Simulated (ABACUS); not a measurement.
## Electronic-structure run, with input and output: RuSi (part 2 of 2)

The same run, continued: RuSi (Pm-3m, 2 atoms in the cell); Kohn-Sham DFT of a periodic cell, LDA, PseudoDojo NC SR 0.4.1 LDA stringent, no spin polarisation (ABACUS 3.10.1); cutoff 1210.91 eV, 7×7×7 k-mesh, fermi-dirac of 0.05 eV. The structure derives from a Materials Project entry.

Geometry of the input (Å; fractional positions):
```
2.9161  0.0000  0.0000
0.0000  2.9161  0.0000
0.0000  0.0000  2.9161
Ru 0.0000  0.0000  0.0000
Si 0.5000  0.5000  0.5000
```

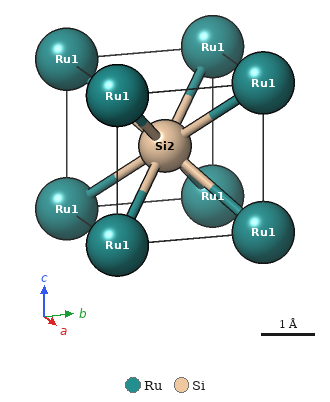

**Figure 1.** The structure as given in the input (ball-and-stick view of the cell of the calculation, seen slightly off an axis; atoms are numbered from 1 in the order of the input). An atom can appear more than once, as a periodic image.

What the program printed, continued:
```
 SETUP NONLOCAL PSEUDOPOTENTIALS IN PLANE WAVE BASIS
 Ru non-local projectors:
 projector 1 L=0
 projector 2 L=0
 projector 3 L=1
 projector 4 L=1
 projector 5 L=2
 projector 6 L=2
 Si non-local projectors:
 projector 1 L=0
 projector 2 L=0
 projector 3 L=1
 projector 4 L=1
 projector 5 L=2
 projector 6 L=2
      TOTAL NUMBER OF NONLOCAL PROJECTORS = 36

 Init Non-Local PseudoPotential table :
 Init Non-Local-Pseudopotential done.

                                     npwx = 601

 Make real space PAO into reciprocal space.
       max mesh points in Pseudopotential = 701
     dq(describe PAO in reciprocal space) = 0.01
                                    max q = 1136

 number of pseudo atomic orbitals for Ru is 4
WARNING: norm of atomic wavefunction # 3 of atomic type Ru is 0.999788, renormalized
WARNING: norm of atomic wavefunction # 4 of atomic type Ru is 0.993087, renormalized

 number of pseudo atomic orbitals for Si is 2
WARNING: norm of atomic wavefunction # 1 of atomic type Si is 0.999877, renormalized
WARNING: norm of atomic wavefunction # 2 of atomic type Si is 0.996323, renormalized

 -------------------------------------------
 SELF-CONSISTENT
 -------------------------------------------
                                 init_chg = atomic

 PW ALGORITHM --------------- ION=   1  ELEC=   1--------------------------------

 Density error is 0.231818333308
                          Error Threshold = 0.01
----------------------------------------------------------
     Energy           Rydberg                 eV
----------------------------------------------------------
 E_KohnSham     -210.7685818777      -2867.6536729168
 E_Harris       -215.9800225983      -2938.5589615057
 E_Fermi        1.4702443722         20.0037009144
----------------------------------------------------------

 PW ALGORITHM --------------- ION=   1  ELEC=   2--------------------------------

 Density error is 0.500089387258
                          Error Threshold = 0.00115909166654
----------------------------------------------------------
     Energy           Rydberg                 eV
----------------------------------------------------------
 E_KohnSham     -210.7915845666      -2867.9666405548
 E_Harris       -203.2424330874      -2765.2551653730
 E_Fermi        1.3664688873         18.5917630074
----------------------------------------------------------

 PW ALGORITHM --------------- ION=   1  ELEC=   3--------------------------------

 Density error is 0.00355120893382
                          Error Threshold = 0.00115909166654
----------------------------------------------------------
     Energy           Rydberg                 eV
----------------------------------------------------------
 E_KohnSham     -210.8787915213      -2869.1531520442
 E_Harris       -211.4533274428      -2876.9701142814
 E_Fermi        1.4246225261         19.3829838543
----------------------------------------------------------

 PW ALGORITHM --------------- ION=   1  ELEC=   4--------------------------------

 Density error is 1.2468065121e-05
                          Error Threshold = 1.77560446691e-05
----------------------------------------------------------
     Energy           Rydberg                 eV
----------------------------------------------------------
 E_KohnSham     -210.8794761939      -2869.1624674922
 E_Harris       -210.8581004703      -2868.8716358526
 E_Fermi        1.4184592627         19.2991283537
----------------------------------------------------------

 PW ALGORITHM --------------- ION=   1  ELEC=   5--------------------------------

 Density error is 9.7110482043e-07
                          Error Threshold = 6.2340325605e-08
----------------------------------------------------------
     Energy           Rydberg                 eV
----------------------------------------------------------
 E_KohnSham     -210.8794823006      -2869.1625505781
 E_Harris       -210.8792574188      -2869.1594909042
 E_Fermi        1.4186629009         19.3018989935
----------------------------------------------------------

 PW ALGORITHM --------------- ION=   1  ELEC=   6--------------------------------

 Density error is 2.75644259246e-08
                          Error Threshold = 4.85552410215e-09
----------------------------------------------------------
     Energy           Rydberg                 eV
----------------------------------------------------------
 E_KohnSham     -210.8794823712      -2869.1625515392
 E_Harris       -210.8797784280      -2869.1665795982
 E_Fermi        1.4186805915         19.3021396863
----------------------------------------------------------

 PW ALGORITHM --------------- ION=   1  ELEC=   7--------------------------------

 Density error is 2.4714109483e-10
                          Error Threshold = 1.37822129623e-10
----------------------------------------------------------
     Energy           Rydberg                 eV
----------------------------------------------------------
 E_KohnSham     -210.8794823742      -2869.1625515799
 E_KS(sigma->0) -210.8791983943      -2869.1586878355
 E_Harris       -210.8795324946      -2869.1632335028
 E_band         -5.0948856464        -69.3194754491
 E_one_elec     -56.1728368323       -764.2706537438
 E_Hartree      41.3910837581        563.1545855061
 E_xc           -37.4246602194       -509.1886246975
 E_Ewald        -158.6725011209      -2158.8501311557
 E_entropy(-TS) -0.0005679598        -0.0077274890
 E_descf        0.0000000000         0.0000000000
 E_exx          0.0000000000         0.0000000000
 E_Fermi        1.4186762961         19.3020812451
----------------------------------------------------------

 charge density convergence is achieved
 final etot is -2869.1625516 eV
 EFERMI = 19.302081245 eV
The vacuum level is 5.7144026718 eV

 STATE ENERGY(eV) AND OCCUPATIONS    NSPIN == 1
 1/20 kpoint (Cartesian) = 0.0000 0.0000 0.0000 (593 pws)
       1       -53.3360     0.00583090
       2       -23.3306     0.00583090
       3       -23.3306     0.00583090
       4       -23.3306     0.00583090
       5        6.28070     0.00583090
       6        14.2715     0.00583090
       7        14.2715     0.00583090
       8        18.5444     0.00583090
       9        18.5444     0.00583090
      10        18.5444     0.00583090
      11        22.0924    3.38244e-27
      12        22.0924    3.38244e-27
      13        22.0924    3.38244e-27
      14        28.9404    1.11681e-86
      15        28.9404    1.11681e-86
      16        30.7757        0.00000
      17        38.5602        0.00000
      18        38.5602        0.00000
      19        38.5602        0.00000
      20        38.6555        0.00000

 2/20 kpoint (Cartesian) = 0.048989 0.0000 0.0000 (601 pws)
       1       -53.3318      0.0349854
       2       -23.3850      0.0349854
       3       -23.3258      0.0349854
       4       -23.3258      0.0349854
       5        6.67581      0.0349854
       6        14.2675      0.0349854
       7        14.4296      0.0349854
       8        17.8394      0.0349854
       9        17.8394      0.0349854
      10        18.6058      0.0349854
      11        20.9409    2.03858e-16
      12        23.0847    4.88445e-35
      13        23.0847    4.88445e-35
      14        28.0485    3.74206e-78
      15        29.6123        0.00000
      16        32.3054        0.00000
      17        35.9158        0.00000
      18        35.9158        0.00000
      19        37.9924        0.00000
      20        39.1717        0.00000

 3/20 kpoint (Cartesian) = 0.097977 0.0000 0.0000 (589 pws)
       1       -53.3221      0.0349854
       2       -23.5058      0.0349854
       3       -23.3150      0.0349854
       4       -23.3150      0.0349854
       5        7.79787      0.0349854
       6        13.5623      0.0349854
       7        14.8215      0.0349854
       8        16.8001      0.0349854
       9        16.8001      0.0349854
      10        18.7480      0.0349849
      11        20.0231    1.90888e-08
      12        25.0361    5.47905e-52
      13        25.0361    5.47905e-52
      14        26.3630    1.63422e-63
      15        29.9832        0.00000
      16        32.8125        0.00000
      17        32.8125        0.00000
      18        35.7795        0.00000
      19        36.7610        0.00000
      20        38.2731        0.00000

 4/20 kpoint (Cartesian) = 0.14697 0.0000 0.0000 (592 pws)
       1       -53.3144      0.0349854
       2       -23.6014      0.0349854
       3       -23.3063      0.0349854
       4       -23.3063      0.0349854
       5        9.44310      0.0349854
       6        11.7824      0.0349854
       7        15.1837      0.0349854
       8        16.1849      0.0349854
       9        16.1849      0.0349854
      10        18.8666      0.0349796
      11        20.4544    3.43007e-12
      12        25.1705    3.72573e-53
      13        27.3067    1.03961e-71
      14        27.3067    1.03961e-71
      15        29.9502        0.00000
      16        29.9502        0.00000
      17        30.0026        0.00000
      18        34.5450        0.00000
      19        35.9304        0.00000
      20        40.5271        0.00000

 5/20 kpoint (Cartesian) = 0.048989 0.048989 0.0000 (599 pws)
       1       -53.3275      0.0699708
       2       -23.3821      0.0699708
       3       -23.3773      0.0699708
       4       -23.3210      0.0699708
       5        7.05321      0.0699708
       6        14.4428      0.0699708
       7        14.4441      0.0699708
       8        17.1136      0.0699708
       9        17.7136      0.0699708
      10        18.2158      0.0699708
      11        21.4720    9.94037e-21
      12        22.1552    1.15528e-26
      13        23.9220    5.20652e-42
      14        28.1314    1.42792e-78
      15        30.3928        0.00000
      16        33.0700        0.00000
      17        34.2906        0.00000
      18        35.0618        0.00000
      19        36.6225        0.00000
      20        38.7402        0.00000

 6/20 kpoint (Cartesian) = 0.097977 0.048989 0.0000 (587 pws)
       1       -53.3179       0.139942
       2       -23.4995       0.139942
       3       -23.3677       0.139942
       4       -23.3102       0.139942
       5        8.11321       0.139942
       6        13.7217       0.139942
       7        14.8632       0.139942
       8        16.3902       0.139942
       9        16.9005       0.139942
      10        18.2566       0.139942
      11        20.4034    3.79882e-11
      12        23.4847    6.55224e-38
      13        25.6031    2.60746e-56
      14        27.0667    5.04644e-69
      15        31.3080        0.00000
      16        31.5496        0.00000
      17        32.5195        0.00000
      18        36.1566        0.00000
      19        36.3124        0.00000
      20        37.7404        0.00000

[... levels at 14 further k points ...]

------------------------------------------------------------------------------------------
 TOTAL-FORCE (eV/Angstrom)
------------------------------------------------------------------------------------------
                       Ru1         0.0000000000         0.0000000000         0.0000000000
                       Si1         0.0000000000         0.0000000000         0.0000000000
------------------------------------------------------------------------------------------

----------------------------------------------------------------
 TOTAL-STRESS (KBAR)
----------------------------------------------------------------
       -49.0127980316        -0.0000000000         0.0000000000
        -0.0000000000       -49.0127980316        -0.0000000000
        -0.0000000000        -0.0000000000       -49.0127980316
----------------------------------------------------------------
 TOTAL-PRESSURE: -49.012798 KBAR

 --------------------------------------------
 !FINAL_ETOT_IS -2869.1625515799482855 eV
 --------------------------------------------
```

Standard output:
```
ABACUS v3.10.1

               Atomic-orbital Based Ab-initio Computation at UStc

 dft_functional readin is: pz
 dft_functional in pseudopot file is: SLAPWNOGXNOGC
 Please make sure this is what you need
 dft_functional readin is: pz
 dft_functional in pseudopot file is: SLAPWNOGXNOGC
 Please make sure this is what you need

%%%%%%%%%%%%%%%%%%%%%%%%%%%%%%%%%%%%%%%%%%%%%%%%%%%%%%%%%%%%%%%%%%%%%%%%%%%%%%%%%%%%%%%%%%%%%%%%%%%%%%%%%
 Warning: the number of valence electrons in pseudopotential > 8 for Ru: [Kr] 4d7 5s1
 Pseudopotentials with additional electrons can yield (more) accurate outcomes, but may be less efficient.
 If you're confident that your chosen pseudopotential is appropriate, you can safely ignore this warning.
%%%%%%%%%%%%%%%%%%%%%%%%%%%%%%%%%%%%%%%%%%%%%%%%%%%%%%%%%%%%%%%%%%%%%%%%%%%%%%%%%%%%%%%%%%%%%%%%%%%%%%%%%

 UNIFORM GRID DIM        : 36 * 36 * 36
 UNIFORM GRID DIM(BIG)   : 36 * 36 * 36
 ---------------------------------------------------------
 Self-consistent calculations for electrons
 ---------------------------------------------------------
 SPIN    KPOINTS         PROCESSORS  THREADS
 1       20              4           4
 ---------------------------------------------------------
 Use plane wave basis
 ---------------------------------------------------------
 ELEMENT NATOM       XC
 Ru      1
 Si      1
 ---------------------------------------------------------
 Initial plane wave basis and FFT box
 ---------------------------------------------------------
 -------------------------------------------
 SELF-CONSISTENT :
 -------------------------------------------
 START CHARGE      : atomic
 ITER       ETOT/eV          EDIFF/eV         DRHO     TIME/s
 DA1     -2.86765367e+03   0.00000000e+00   2.3182e-01   0.81
 DA2     -2.86796664e+03  -3.12967638e-01   5.0009e-01   0.60
 DA3     -2.86915315e+03  -1.18651149e+00   3.5512e-03   0.55
 DA4     -2.86916247e+03  -9.31544807e-03   1.2468e-05   0.59
 DA5     -2.86916255e+03  -8.30858518e-05   9.7110e-07   0.83
 DA6     -2.86916255e+03  -9.61120024e-07   2.7564e-08   0.51
 DA7     -2.86916255e+03  -4.07420298e-08   2.4714e-10   0.61
----------------------------------------------------------------
 TOTAL-STRESS (KBAR)
----------------------------------------------------------------
       -49.0127980316        -0.0000000000         0.0000000000
        -0.0000000000       -49.0127980316        -0.0000000000
        -0.0000000000        -0.0000000000       -49.0127980316
----------------------------------------------------------------
 TOTAL-PRESSURE: -49.012798 KBAR
```
